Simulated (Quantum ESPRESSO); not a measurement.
## A series of single points on GaP

System: GaP (P6₃mc, 4 atoms in the cell).
Method: Kohn-Sham DFT of a periodic cell, LDA, PseudoDojo 0.4.1 SR LDA standard, no spin polarisation (Quantum ESPRESSO 7.5).

The 7 runs differ only in the geometry, by an even scaling of the cell at fixed fractional positions. The structure derives from a Materials Project entry.

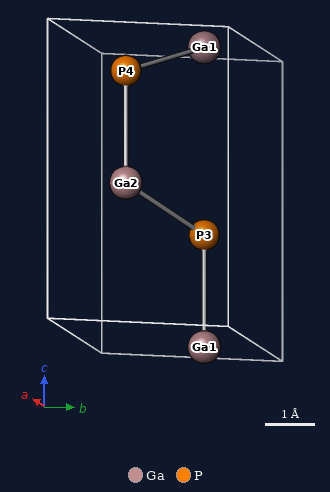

Figure 1. The structure of run 4 (ball-and-stick view of the cell of the calculation, seen at an oblique angle; atoms are numbered from 1 in the order of the input).

### Input of run 4
```
&CONTROL
  calculation = 'scf'
  prefix = 'pwscf'
  outdir = './tmp'
  pseudo_dir = './pseudo'
  tprnfor = .true.
  tstress = .true.
  disk_io = 'nowf'
/
&SYSTEM
  ibrav = 0
  nat = 4
  ntyp = 2
  ecutwfc = 80
  nbnd = 26
  occupations = 'smearing'
  smearing = 'fd'
  degauss = 0.00367493
/
&ELECTRONS
  conv_thr = 8d-10
  electron_maxstep = 120
  mixing_beta = 0.5
/
ATOMIC_SPECIES
Ga    69.7230 Ga.upf
P     30.9738 P.upf
CELL_PARAMETERS angstrom
   3.8417188846    0.0000000000    0.0000000000
  -1.9208594423    3.3270261483    0.0000000000
   0.0000000000    0.0000000000    6.3329327300
ATOMIC_POSITIONS crystal
Ga     0.3333333333    0.6666666667    0.0000544900
Ga     0.6666666667    0.3333333333    0.5000544900
P      0.3333333333    0.6666666667    0.3739455100
P      0.6666666667    0.3333333333    0.8739455100
K_POINTS automatic
8 8 4 0 0 0
```

Command:
```bash
OMP_NUM_THREADS=1 pw.x -in pw.in > pw.out
```

Lattice vectors (Å) and fractional positions of run 4:
```
   3.841719    0.000000    0.000000
  -1.920859    3.327026    0.000000
   0.000000    0.000000    6.332933
Ga  0.333333  0.666667  0.000054
Ga  0.666667  0.333333  0.500054
P   0.333333  0.666667  0.373946
P   0.666667  0.333333  0.873946
```

Run 5 differs from it as follows:
```diff
-   3.8417188846    0.0000000000    0.0000000000
-  -1.9208594423    3.3270261483    0.0000000000
-   0.0000000000    0.0000000000    6.3329327300
+   3.8671614730    0.0000000000    0.0000000000
+  -1.9335807365    3.3490600762    0.0000000000
+   0.0000000000    0.0000000000    6.3748739041
```

### Results, with one run withheld

| run | volume per atom (Å³) | free energy per atom, from the lowest run given (meV) | pressure (GPa) | gap on the mesh (eV) |
| --- | --- | --- | --- | --- |
| 1 | 19.022 | 3.81 | 2.51 | 1.29 |
| 2 | 19.427 | 0.00 | 0.48 | 1.30 |
| 3 | 19.831 | 1.05 | −1.33 | 1.25 |
| 4 | 20.236 | 6.43 | −2.96 | 1.20 |
| 5 | 20.641 | ? | ? | ? |
| 6 | 21.046 | 28.39 | −5.69 | 1.10 |
| 7 | 21.450 | 44.16 | −6.83 | 1.05 |

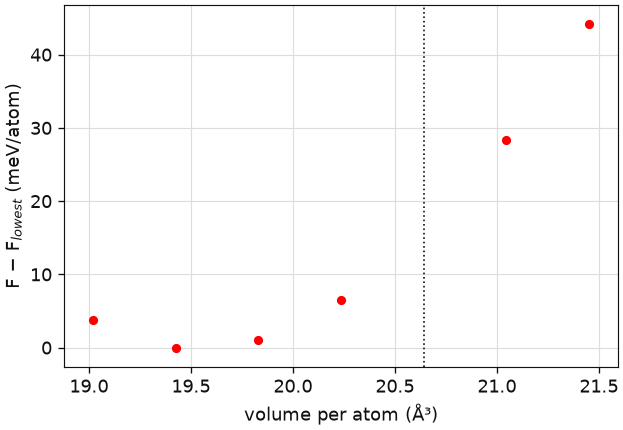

Figure 2. Free energy per atom of the runs given; the dotted line marks run 5.

Estimate the energy of run 5 from the others.

A cubic polynomial in V^(−2/3) (the Birch–Murnaghan form), fitted to the 6 runs given, misses them by under 0.01 meV per atom. With x = V^(−2/3) − 0.13510 Å⁻², it reads F = 4.7537 − 3554.9 x + 6.3904e+05 x² + 1.0813e+06 x³ (meV per atom). At run 5 it gives 15.68 meV per atom, and the run itself gives 15.69. The slope of the fit gives a pressure −dF/dV of −4.37 GPa there, and the run prints −4.40 GPa. The fit has its minimum at 19.536 Å³ per atom, where V d²F/dV² gives 89.8 GPa. Cell shape and fractional positions are held, so this is the stiffness under even scaling; the relaxed bulk modulus wasn't computed. The gap on the mesh lies between 1.05 eV (run 7) and 1.30 eV (run 2); run 5 has 1.15 eV. These are gaps of this functional on this mesh, which can miss the band edges; they aren't the measured gap.

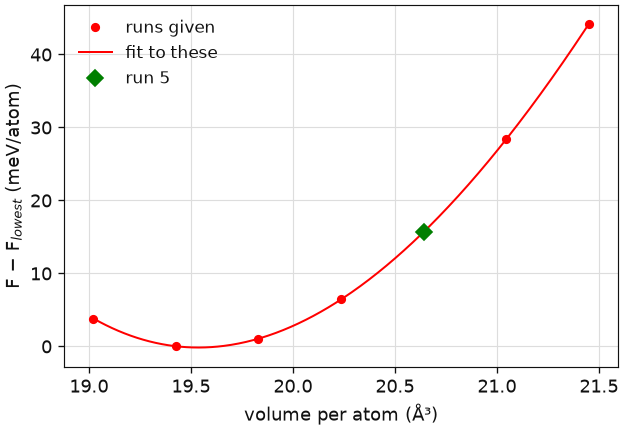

Figure 3. The fit and the withheld run.

### Some lines of the output (run 5)
```
[...]
     number of k points=    30  Fermi-Dirac smearing, width (Ry)=  0.0037
     total energy              =    -333.36977551 Ry
     total energy              =    -333.39007360 Ry
     total energy              =    -333.39019666 Ry
     total energy              =    -333.39028244 Ry
     total energy              =    -333.39029313 Ry
     total energy              =    -333.39029340 Ry
     total energy              =    -333.39029353 Ry
     total energy              =    -333.39029354 Ry
     the Fermi energy is     7.7930 ev
!    total energy              =    -333.39029354 Ry
     The total energy is F=E-TS. E is the sum of the following terms:
     Computing stress (Cartesian axis) and pressure
          total   stress  (Ry/bohr**3)                   (kbar)     P=      -44.00
```

Timing: 7 timed runs behind this (LDA single point; inputs of 4 atoms) needed 48 to 60 s of wall time each (median 54 s), on one thread of Intel Xeon 6975P-C (Granite Rapids). The hosts were shared with other jobs.
